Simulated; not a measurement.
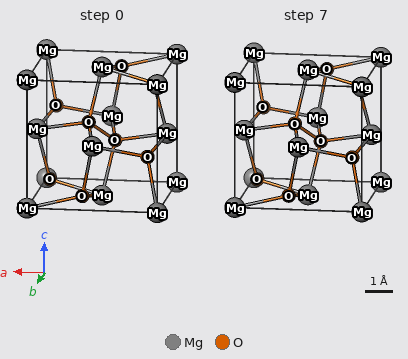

The structure of a crystal of MgO₂ (built on the database structure type) before (left) and after (right) a relaxation, at one scale.

Style: ball-and-stick. Shown: the cell of the calculation, from a free direction.

These are results of an electronic-structure code, DFT, LDA, plane waves, PAW, not measurements.

Input file:
```yaml
crystal:
  lattice:
    - [4.8949361211, 0.0, 0.0]
    - [0.0, 4.8949361211, 0.0]
    - [0.0, 0.0, 4.8949361211]
  atoms:
    - { symbol: Mg, position: [0.0, 0.5, 0.5] }
    - { symbol: Mg, position: [0.5, 0.5, 0.0] }
    - { symbol: Mg, position: [0.5, 0.0, 0.5] }
    - { symbol: Mg, position: [0.0, 0.0, 0.0] }
    - { symbol: O, position: [0.4114909368, 0.0885090632, 0.9114909368] }
    - { symbol: O, position: [0.0885090632, 0.9114909368, 0.4114909368] }
    - { symbol: O, position: [0.9114909368, 0.4114909368, 0.0885090632] }
    - { symbol: O, position: [0.5885090632, 0.5885090632, 0.5885090632] }
    - { symbol: O, position: [0.4114909368, 0.4114909368, 0.4114909368] }
    - { symbol: O, position: [0.0885090632, 0.5885090632, 0.9114909368] }
    - { symbol: O, position: [0.9114909368, 0.0885090632, 0.5885090632] }
    - { symbol: O, position: [0.5885090632, 0.9114909368, 0.0885090632] }
kpoints:
  mp_grid: { grid: [6, 6, 6] }
hamiltonian:
  xc: lda
scf:
  occupations: { method: fermi_dirac, width: 0.02 }
relax:
  f_tol: 0.005
  cell: {}
```

Command:
```bash
dft run input.yaml --threads 4 --pin off --max-ram 7372MiB --backend cpu --events-out ev --progress --plain --runs-dir out
```

Summarise the run.

The atoms keep their places relative to the cell (all moves are under 0.005 Å). The volume changes by −7.2 %, with a = b = c 4.895 → 4.774 Å (−2.5 %). Some distances before and after: Mg1–O10 2.105 → 2.053 Å, O5–O12 1.501 → 1.464 Å. The space group stays Pa-3 (No. 205). The energy falls by 24.7 meV per atom in 5 accepted moves (7 points after the start). Largest force component: 0.29 eV/Å at the start, 0.0003 eV/Å at the end. Pressure: −10.49 GPa at the start and −0.03 GPa at the end. The SCF was repeated twice at an unchanged geometry on a basis and grid sized afresh for the cell, which shifted the energy by 3.5 meV per atom at most. Cost: 44 s on 4 threads of Intel(R) Xeon(R) Processor @ 2.50GHz (Skylake/Cascade Lake), with other jobs on the host, peak memory 0.52 GiB.
